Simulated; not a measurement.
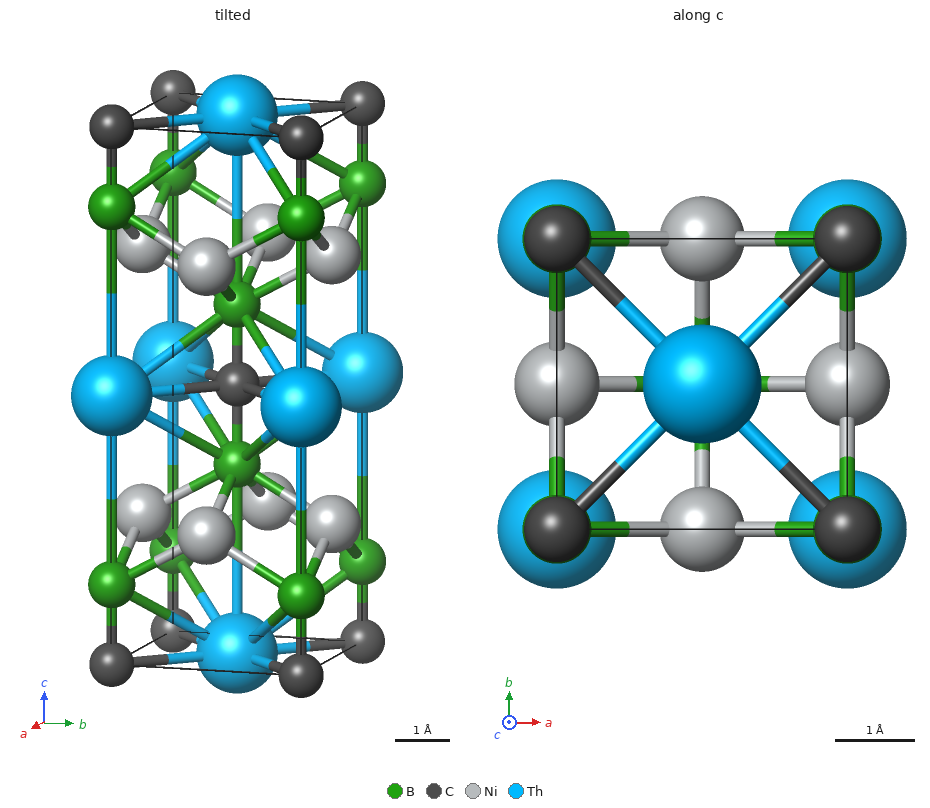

Ball-and-stick drawing of the structure, looking slightly off an axis and along the c axis. The outline marks the conventional unit cell.

ThNi₂B₂C, space group I4/mmm (No. 139), a = 3.698 Å, b = 3.698 Å, c = 10.153 Å, α = 90.00°, β = 90.00°, γ = 90.00°. It derives from a structure listed in the Materials Project. Earlier steps of the study may have refined or changed the cell and positions. It was run through an electronic-structure code as a DFT input.

This one geometry was computed with an electronic-structure code (DFT, plane waves, PAW) at four levels of theory: PBE with spin-orbit coupling, LDA, PBEsol and r2SCAN.

Question: Which level gives the highest pressure at this volume, and what does that say about its equilibrium volume?

Answer: Highest: PBE with spin-orbit coupling (-0.1 GPa), which points to the largest equilibrium volume. Lowest, with the smallest volume: LDA (-10.5 GPa). Levels within 0.5 GPa of each other can't be told apart.

Question: How does the band gap change with the level of theory?

Answer: All levels give a metal.

Question: Collect the results in a table.

Answer:
| level | cutoff (eV) | k-mesh of the run's cell | gap (eV) | pressure (GPa) | absolute moment (μB/atom) |
| --- | --- | --- | --- | --- | --- |
| PBE with spin-orbit coupling | 420 | 12×12×12 | metal | -0.1 | 0.00 |
| LDA | 420 | 12×12×12 | metal | -10.5 | 0.00 |
| PBEsol | 420 | 12×12×12 | metal | -5.9 | 0.00 |
| r2SCAN | 500 | 12×12×12 | metal | -2.0 | 0.00 |

Gaps are taken on the k-mesh, the band path or extra points of each run.

Wall-clock times with 6 atoms in the input: LDA single point, 12 s; PBEsol single point, 16 s; r2SCAN single point, 68 s; PBE single point with spin-orbit coupling, 2.5 min. They ran on 4 threads of Arm Neoverse V2. Launch command: `dft run input.yaml --threads 4 --pin off --max-ram 6144MiB --backend cpu --events-out ev --progress --plain --runs-dir out`. The times give a sense of scale, and aren't a controlled comparison. The hosts were shared, and the program was a development build.
